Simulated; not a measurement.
Consider MgSe.

```xyz
4
Lattice="2.0744 3.6659 -0.0997 4.2752 -0.0730 -0.0730 0.1176 0.1176 -6.8854" Properties=species:S:1:pos:R:3 pbc="T T T"
Mg    2.1755    1.2567   -3.5149
Mg    4.2333    2.3955   -0.1297
Se    2.1309    1.2121   -0.9036
Se    4.3063    2.4685   -4.4039
```

Space group P1; a structure from a database of computed crystals, not necessarily the ambient phase; changed on purpose from its base cell (equal engineering shear yz, xz and xy -0.0350, equal normal strain along x, y and z +0.0250); computed pressure about −3 GPa in this cell.

Method: DFT LDA, scalar-relativistic, plane waves, PAW.

> What will maps of the valence pseudo-density and electron localisation function show?

Mg–Se (2.61 Å): ρ is about 0.33 e/Å³ halfway; the ELF peaks at about 0.85 in the valence shell of Se, 1.2 Å from its nucleus, and falls to about 0.05 next to Mg (a closed-shell, largely ionic contact).

> Does the calculation give a band gap?

It is gapped, with a Kohn–Sham gap of 2.2 eV at the computed k-points, an upper bound to the gap of this method.

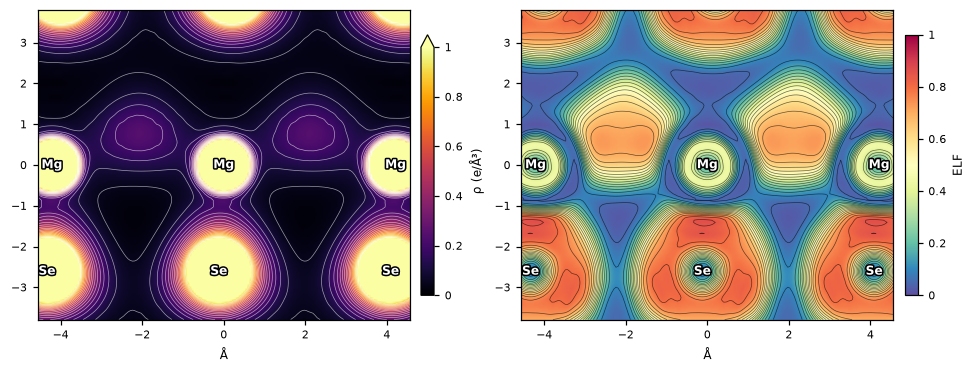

Computed valence pseudo-density and electron localisation function on the (010) plane of the conventional cell, in this order. 

Time and hardware: the LDA single point behind this (4 atoms in its input) took 30 s of wall time on one thread of Intel Xeon Platinum 8259CL (Skylake/Cascade Lake), with a peak memory of 0.56 GiB. Launch command: `dft run input.yaml --threads 1 --pin off --max-ram 2048MiB --backend cpu --events-out ev --progress --plain --runs-dir out`. The host was shared, and the program was a development build.
